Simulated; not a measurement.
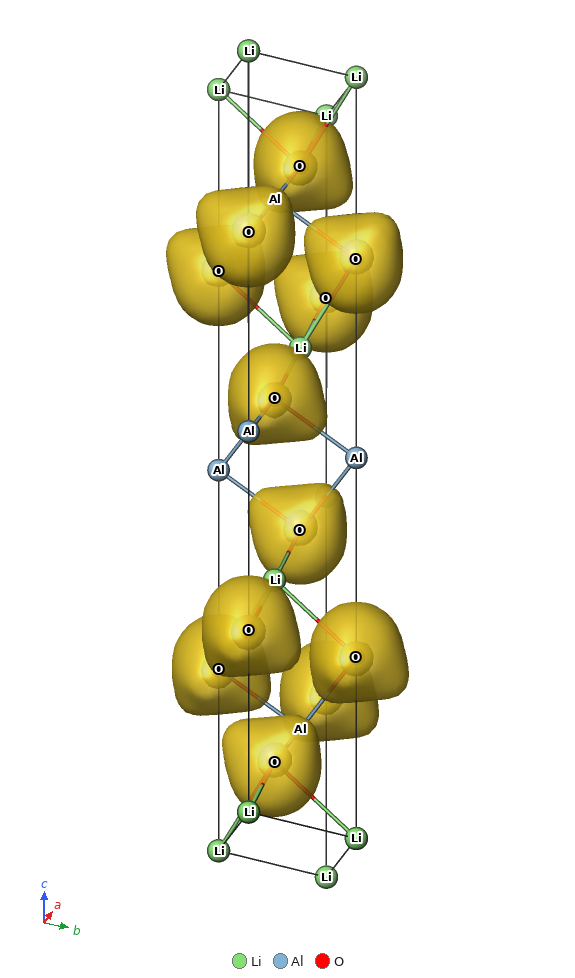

Figure. LiAlO₂. Isosurface of the electron localisation function at 0.65 (yellow), seen at an oblique angle. Only the valence region is drawn (cores and ρ < 0.01 e/Å³ removed). Sticks mark near contacts.

Space group R-3m; a structure from a database of computed crystals, not necessarily the ambient phase; changed on purpose from its base cell (strain +0.000 along x and y, +0.080 along z, atoms carried along); not relaxed (largest force 0.9 eV/Å); computed pressure about −5 GPa in this cell.

These are results of DFT PBE, scalar-relativistic, plane waves, PAW, not measurements.

Identify the bonds, lone pairs and shells in this picture.

At this value the surface marks out six regions on O in which the atom's valence shell and bonds are merged, counted in one cell of 12 atoms. Any copies at cell faces, edges or corners count once.

Values along the shortest contacts:
Al–O (1.95 Å): the ELF peaks at about 0.85 in the valence shell of O, 0.7 Å from its nucleus, and is about 0.75 at the midpoint. Li–O (2.16 Å): the ELF peaks at about 0.85 in the valence shell of O, 0.6 Å from its nucleus, and falls to about 0 next to Li; a largely ionic contact.

Does the calculation give a band gap?

It is gapped, with a Kohn–Sham gap of 5.7 eV on the k-point mesh, an upper bound to the gap of this method.

The PBE single point behind this (4 atoms in its input) took 4.7 s of wall time on one thread (processor not recorded). The command was `dft run input.yaml --threads 1 --pin off --max-ram 1228MiB --backend cpu --events-out ev --progress --plain --runs-dir out`. The program was a development build.
